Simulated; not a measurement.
# Run report: I, band-structure calculation

- system: I (C2/m, 1 atom in the cell)
- method: DFT PBE+D3(BJ), scalar-relativistic, plane waves, PAW, no spin polarisation

The structure derives from a Materials Project entry.

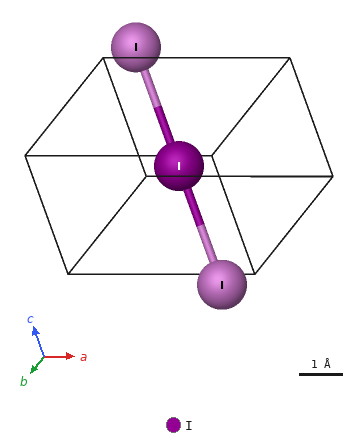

Figure 1. The structure as given in the input (ball-and-stick view of the cell of the calculation, seen at an oblique angle; neighbours outside the cell are drawn fainter).

**The input**
```yaml
crystal:
  lattice:
    - [2.3773896325, -3.6342876406, -0.1598815673]
    - [2.3773896325, 3.6342876406, -0.1598815673]
    - [-1.6680719313, 0.0, 2.4185668454]
  atoms:
    - { symbol: I, position: [0.5, 0.5, 0.5] }
basis:
  ecutwfc: 420
kpoints:
  mp_grid: { grid: [12, 12, 18] }
  band_path:
    path:
      - [[0.0, 0.0, 0.0], [0.5, 0.5, -0.5], [0.7579903, 0.2420097, -0.5]]
      - [[0.2420097, -0.2420097, -0.5], [0.0, 0.0, -0.5], [0.0, 0.0, 0.0], [0.5, -0.5, 0.0]]
      - [[0.5, 0.0, -0.5], [0.0, 0.0, 0.0], [0.0, -0.5, 0.0]]
    npoints: 14
hamiltonian:
  xc: pbe
  dispersion: d3bj
scf:
  occupations: { method: gaussian, width: 0.1 }
  n_extra_bands: 6
output:
  forces: true
  stress: true
  eigenvalues: true
  populations: true
  dos: { projected: true, de: 0.02, nscf_kmesh: { grid: [18, 18, 27] } }
  bader: true
```

Hardware: 1 thread of Arm Neoverse N1, 16 GiB of memory available, shared host.

Launched with:
```bash
dft run input.yaml --threads 1 --pin off --max-ram 2560MiB --backend cpu --events-out ev --progress --plain --runs-dir out
```

**What the program printed**
```
scf.n_extra_bands = 6 over 9 filled bands (N_el = 17.0): the run solves 15 bands
Engine: dft, aarch64-unknown-linux-gnu
Pseudopotentials: kind: paw
Pseudopotential: I, paw, valence charge 17, recommended cutoff 420 eV (normal), I.paw
Functional definition: PBE
  parameter kappa = 0.804
  parameter beta = 0.06672455060314922
  exchange = pbe_x(kappa = kappa, mu = beta*pi^2/3)
  correlation = pbe_c(beta = beta)
Crystal: 1 atoms, lattice volume = 39.855 Å³
Basis set: ecut = 420 eV, 759 PW (Γ), exchange–correlation on 60×60×40 points (8 copies of the dense FFT grid, shifted against one another)
Bands: 15, of which v1, the nominal top of the filled ones, is band 9 counted from 1 (8 counted from 0)
Symmetry: 4 space group operations
Space group: C2/m (ITA 12), of the structure as read, at distance tolerance 3.4e-5 Å
k-points: 710 of 2592
Non-local potential: I, projectors of the file, l = 0: 2, l = 1: 2, l = 2: 2, l = 3: 2
PAW form: soft (Blöchl's): semilocal exchange-correlation on the pseudo side does not see the compensation charge
PAW one-centre angular grid: I, 590 points (default); XC on 64 Gauss nodes
Initial density: superposition of atomic densities (neutral atoms: chi_scale 0, normalization atom), corrected by the library's trained network
Initial wavefunctions: pseudopotential atomic-orbital guess
Functional: x = pbe(κ = 0.804, μ = 0.2195149727645171), c = pbe(β = 0.06672455060314922)
SCF iter   1: F=—  HF=-7513.133368 eV  |F-HF|=—  |Δ(HF+E_count)|=         —  Δρ=1.75e-3  dr2=1.57e-3  ethr=1.77e-3  ⟨swp⟩=6.4  Hψ=70621  notcnv=0  defer=49
preconditioner: auto → Kerker (q_TF=auto, 2.367 Å⁻¹)  [metal: Δε(μ)=0.004 eV  Ē_g=15.118 eV  σ=0.100 eV  W_gap=0.02  n_scr=10 (ndim 8)  ℏωp=15.6 eV  f_vac=0.038  D(μ)=0.40/eV (n_scr^D=0)]
SCF iter   2: F=—  HF=-7513.133213 eV  |F-HF|=—  |Δ(HF+E_count)|=   1.55e-4  Δρ=8.18e-4  dr2=3.62e-4  ethr=9.21e-6  ⟨swp⟩=1.6  Hψ=17037  notcnv=0  defer=52
SCF iter   3: F=—  HF=-7513.133175 eV  |F-HF|=—  |Δ(HF+E_count)|=   3.88e-5  Δρ=3.00e-4  dr2=6.30e-5  ethr=2.13e-6  ⟨swp⟩=2.3  Hψ=11569  notcnv=0  defer=52
SCF iter   4: F=—  HF=-7513.133163 eV  |F-HF|=—  |Δ(HF+E_count)|=   1.20e-5  Δρ=1.19e-4  dr2=1.06e-5  ethr=3.70e-7  ⟨swp⟩=2.2  Hψ=11049  notcnv=0  defer=52
SCF iter   5: F=—  HF=-7513.133163 eV  |F-HF|=—  |Δ(HF+E_count)|=   2.09e-7  Δρ=3.78e-5  dr2=6.34e-7  ethr=6.26e-8  ⟨swp⟩=2.1  Hψ=12257  notcnv=0  defer=52
SCF iter   6: F=-7513.133163 eV  HF=-7513.133163 eV  |F-HF|=8.48e-9  |Δ(HF+E_count)|=   6.47e-7  Δρ=1.37e-5  dr2=8.73e-8  ethr=5.88e-10  ⟨swp⟩=8.8  Hψ=57555  notcnv=0
SCF 1 converged in 6 iterations: F = -7513.133163 eV  dr2 = 8.73e-8
  greatest PAW one-centre occupation: 0.999 electrons in one spin orbital (limit 2), on the I atom at site 0 (counted from 0), in its partial waves of l = 2
```

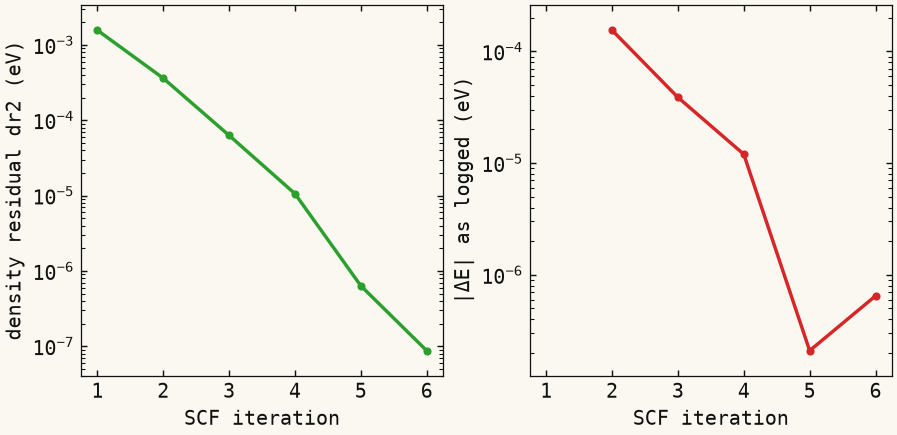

Figure 2. Convergence of the self-consistent field: density residual dr2 and size of the energy change against the SCF iteration. The residual falls at every step.

```
NSCF: frozen V_eff on 101 k-points
NSCF: frozen V_eff on 2314 k-points
SCF converged after 6 iterations
Free energy (F): -7513.133163 eV
Harris-Foulkes:  -7513.133163 eV  (|F-HF|=8.48e-9)
Internal energy: -7513.131117 eV  (E = F + TS)
E sigma→0 (E₀):  -7513.132140 eV
Entropy (-TS):   -0.002046 eV (-2.046 meV/atom)
Fermi energy:    5.741335 eV
--- Per-component energies (eV) ---
  E_band       = -385.733480
  E_kinetic    = 188.550425
  E_local      = -1968.584315  (includes V_loc(G=0)·N_el)
  E_nonlocal   = -92.006419
  E_hartree    = 1014.069618
  E_xc         = -127.859560
  E_vxc        = -128.260413  (∫ρ·V_xc dr)
  E_paw        = -4814.555548  (= ΣΔE_a)
  E_vpaw       = -413.578024  (= ΣTr[D̂ρ^β])
  E_aug_tail   = -0.000011  (compensation charges beyond the density's cutoff)
  E_ewald      = -1712.419641
  E_disp       = -0.325666  (pairwise vdW)
  E_smearing   = -0.002046  (= −TS)
  E_closure    = 0.000000  (closes the sum)
  Σ components = -7513.133163   (vs F -7513.133163, Δ=0.00e0)
--- Forces (eV/Å), atoms counted from 1 ---
  atom   1  I      0.00000000     0.00000000     0.00000000
  max |Σ_I F_I| component: 6.31e-30 eV/Å
--- Stress (GPa, compression-positive) ---
       -0.009590       0.000000       0.003983
        0.000000      -0.005193      -0.000000
        0.003983      -0.000000      -0.039598
  P = ⅓ Tr σ = -0.0181 GPa (-0.181 kbar)
--- Band table (eV; the first three rows and the last of 710) ---
  k-point 0: bands = ["-39.2950", "-39.1946", "-39.0979", "-38.9020", "-38.8952", "-7.9366", "4.4425", "4.9938", "9.1318", "10.5372", "13.4090", "15.2737", "16.1342", "16.9344", "20.4281"]
  k-point 1: bands = ["-39.2925", "-39.1953", "-39.0986", "-38.9020", "-38.8950", "-7.8751", "4.4752", "4.8910", "8.6543", "10.7139", "13.5886", "14.9174", "16.7083", "17.4805", "19.1178"]
  k-point 2: bands = ["-39.2854", "-39.1972", "-39.1004", "-38.9019", "-38.8945", "-7.6925", "4.5691", "4.6375", "7.5430", "11.1727", "14.1243", "14.3747", "17.6361", "18.0869", "18.6275"]
  k-point 709: bands = ["-39.2165", "-39.2126", "-39.1190", "-38.9008", "-38.8890", "-4.8968", "0.6076", "3.9532", "5.5218", "10.3687", "11.9800", "17.2802", "17.3363", "17.9370", "18.5335"]
--- Löwdin populations: 1 site ---
  site symbol       q [e]
     0      I     16.9590
  spilling = 0.002413 (of n_electrons = 17.000000)
--- Bader charges: 1 site ---
  site symbol  charge [e]  shift [e]
     0      I      0.0000     0.0000
  estimated error of the sums over rays = 1.3e-6 e
```

**File bader_charges.tsv**
```
# site	symbol	x_ang	y_ang	z_ang	partial_charge_e	electrons	volume_ang3	relative_density_drop	shared_charge_e	partial_wave_shift_e
# quadrature_error_electrons = 1.3e-6
0	I	1.5434	0.0000	1.0494	0.00000	53.00000	39.85	-	0.00000	0.00000
```

**File populations.tsv**
```
# site	symbol	l	j	q
# orbitals = lowdin
# n_electrons = 17.000000
# spilling = 0.002413
0	I	0_5S	-	1.978315
0	I	1_5P	-	4.980829
0	I	2_4D	-	9.999842
```

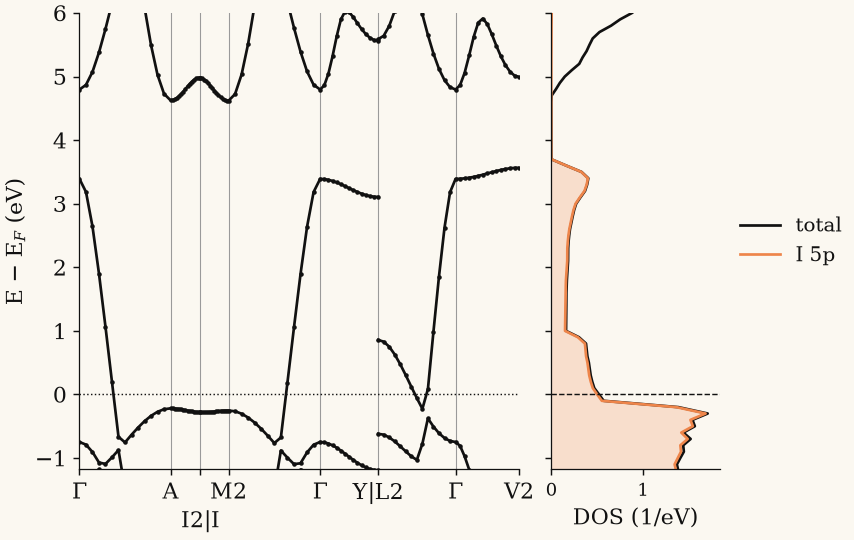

Figure 3. Band structure along Γ–A–I2|I–M2–Γ–Y|L2–Γ–V2 and density of states (projected on Löwdin-orthogonalised atomic shells), with energies from the Fermi level. Bands cross the Fermi level: a metal at this level of theory.

**Summary**

```tsv
quantity	value
outcome	converged
space group (tolerance 0.01 Å)	C2/m (12)
electrons treated	17
free energy	−7513.1332 eV
Fermi energy	5.741 eV
gap on the k-point mesh	none (metallic)
pressure	−0.02 GPa
largest force (length of the vector)	under 0.001 eV/Å
wall time	1.8 min
peak memory	1 GiB
```

**Remarks**

The cell holds an odd number of electrons but the run has no spin polarisation.
